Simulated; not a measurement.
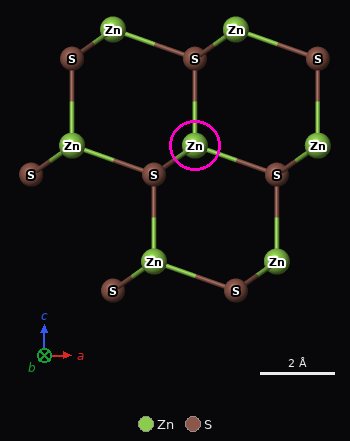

Perfect ZnS. A ball-and-stick model of the atoms within 5.4 Å of one point, in a slice 5.0 Å thick across the line of sight, seen along the b axis.

Method: DFT PBE, scalar-relativistic, plane waves, PAW. Set-up: plane-wave cutoff 420 eV; k-point mesh 2 × 2 × 2; occupations gaussian; smearing width 0.01 eV; no spin polarisation. The cell is small and the k-mesh coarse, so the numbers are rough. The axes drawn are those of the host's conventional cell.

A zinc atom is replaced by magnesium at the ringed place, in charge state 0. The supercell has 32 sites, and the atoms are relaxed at the host's cell.

How do the neighbours respond?

Answer. In the host the Zn atom has 4 S at 2.36 Å; the Mg atom ends with 4 S at 2.42 to 2.43 Å. Of the host's atoms, a sulfur atom moves furthest from its site, by 0.08 Å.

The relaxed defect, seen from the same direction:

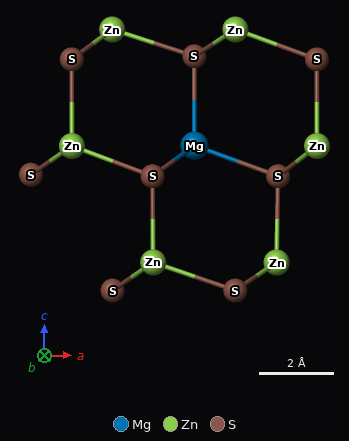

Wall-clock times with 32 atoms in the input, where recorded: PBE single point, 5.6 s; PBE relaxation, 36 s. They ran on 4 threads of Intel Xeon 6975P-C (Granite Rapids). This isn't a like-for-like benchmark. The machines were shared with other jobs. The program was a development build.
